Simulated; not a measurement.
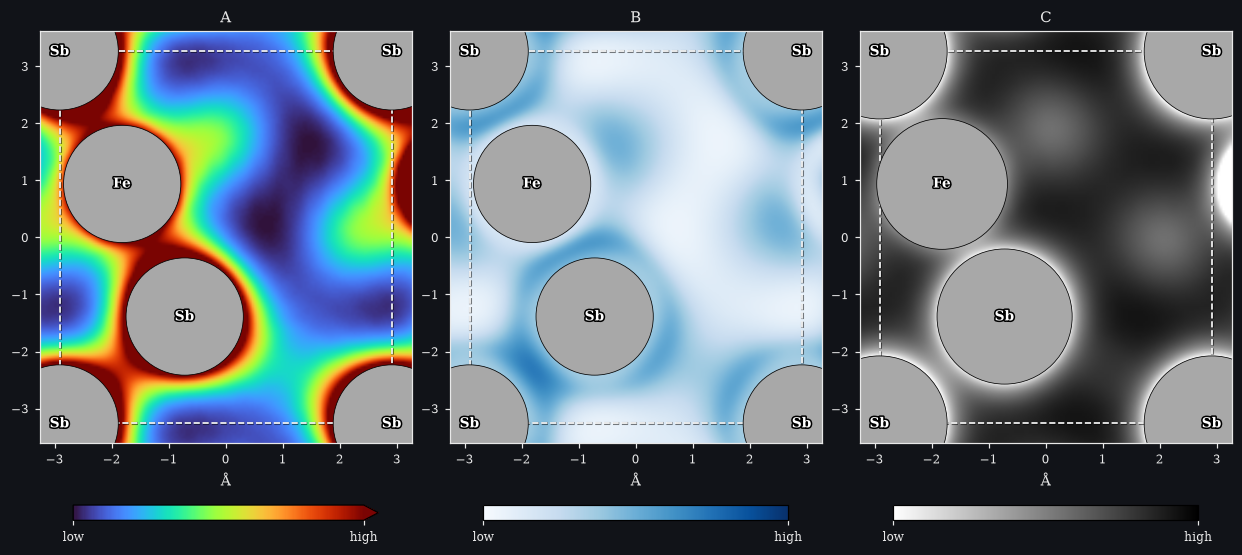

FeSb2: 3 fields on the (001) plane of the conventional cell, with unlabelled colour scales. Grey discs cover the atomic cores.

Space group Pnnm; not relaxed (largest force 0.3 eV/Å); computed pressure about −5 GPa in this cell; the program warned that a starting moment wasn't kept; spin-polarised, but the moments vanished.

Method: Kohn-Sham DFT of a periodic cell, PBEsol, built-in PAW.

### Match the panels to the quantities (electron localisation function, electrostatic potential energy of an electron and valence pseudo-density).

Panel A: valence pseudo-density. Panel B: electron localisation function. Panel C: electrostatic potential energy of an electron (low next to the atoms, rising into the space between them). From the grid: Fe–Sb (2.57 Å): ρ is about 0.43 e/Å³ halfway; the ELF reaches about 0.55 near the midpoint. Sb–Sb (2.88 Å): ρ is about 0.37 e/Å³ halfway; the ELF peaks at about 0.70 between the atoms.

Run time: the PBEsol band structure behind this (6 atoms in its input) took 49 s on 2 threads of AMD EPYC 9R45 (Zen 5), with a peak memory of 1.9 GiB. The host was shared, so the time is rough. The program was a development build.
